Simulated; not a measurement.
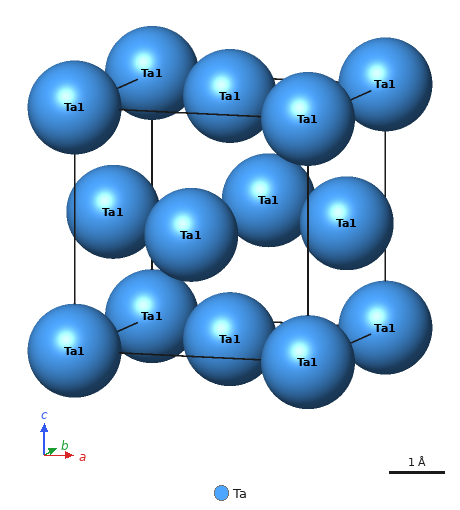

Reference structure: a symmetric starting cell of Ta (made from another compound by putting Ta in place of Pt). The picture is a spheres-only view of the conventional cell (4 times the calculation's cell), seen slightly off an axis. Lengths and directions refer to the drawn axes.

The calculation used an electronic-structure code, DFT PBE, scalar-relativistic, plane waves, PAW. (plane-wave cutoff 420 eV; k-point mesh 16 × 16 × 16; occupations gaussian; smearing width 0.1 eV; no spin polarisation)

The variant: All lengths are scaled by −3.8 % (volume −11.0 %), the atoms keeping their fractional coordinates. No relaxation follows. The starting cell wasn't computed here and needn't be at equilibrium, so the pressure needn't be due to the change alone.

**What does the calculation give for the changed structure?**

Near-neighbour distances before and after: Ta–Ta 3.184 → 3.063 Å. The space group stays Fm-3m (No. 225). The pressure is −12.6 GPa (not all of it need come from the change, since the unchanged cell can be under pressure at this level too). All forces vanish by symmetry.

The changed structure in the same view:

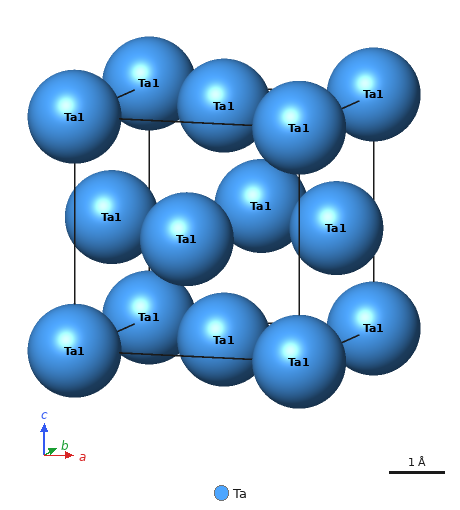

The PBE single point behind this needed 4.1 s of wall time on one thread (processor not recorded). The command was `dft run input.yaml --threads 1 --pin off --max-ram 1331MiB --backend cpu --events-out ev --progress --plain --runs-dir out`. The program was a development build.
